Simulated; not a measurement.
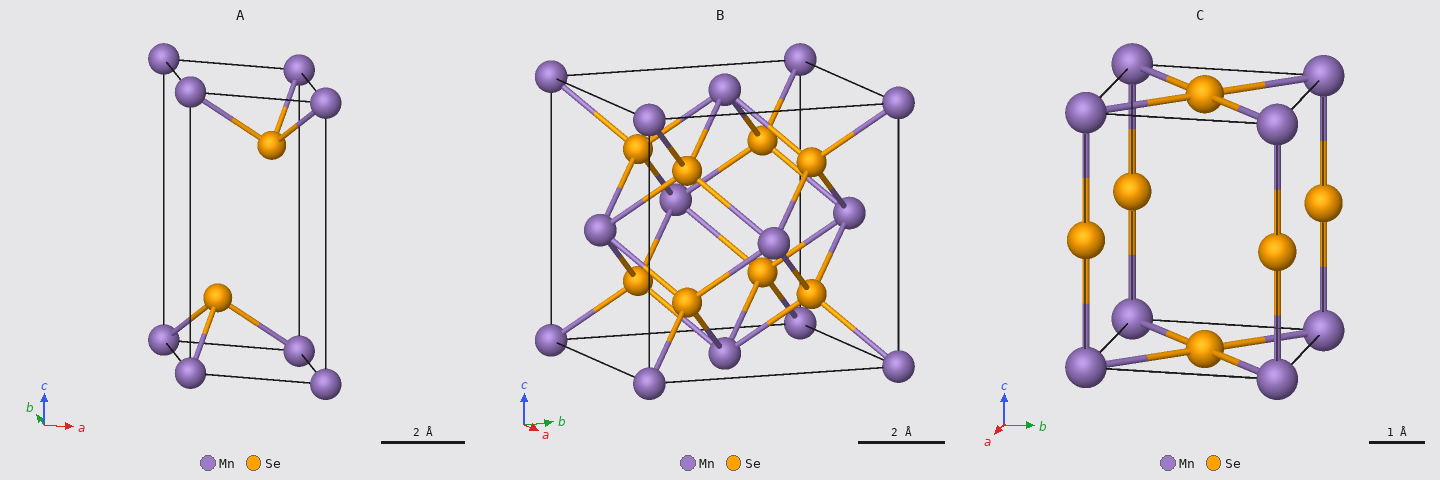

Three structures of MnSe2, each relaxed to rest (conventional cells in solid outline, small ones repeated, each panel with its own scale). Method: DFT PBE, scalar-relativistic, plane waves, PAW, with collinear spins.

What are the structures shown?

Answer. A: cadmium iodide (CdI₂, 1T) type, P-3m1; B: fluorite (CaF₂ type), Fm-3m; C: 3 atoms a cell on a primitive tetragonal lattice, P4/mmm.

Rank them by energy, lowest first.

Answer. A, then B (+365 meV/atom) and C (+435 meV/atom), energies at zero smearing.

Collect the results in a table.

Answer.
| panel | structure | E − E(lowest) (meV/atom) | volume (Å³/atom) | gap (eV) |
| --- | --- | --- | --- | --- |
| A | P-3m1 | 0 | 24.8 | metal |
| B | Fm-3m | 365 | 20.6 | metal |
| C | P4/mmm | 435 | 21.2 | metal |

Some of these may be structure types tried for this composition rather than known phases, and the most stable form need not be among them. Gaps are taken on the k-mesh, the band path or extra points of each run.

Run times: 3 timed runs behind this (PBE cell relaxation; inputs of 3 atoms) took 45 s to 5.6 min of wall time each, on one thread of Arm Neoverse V1 or Intel Xeon Platinum 8488C (Sapphire Rapids). The hosts were shared, and the program was a development build.
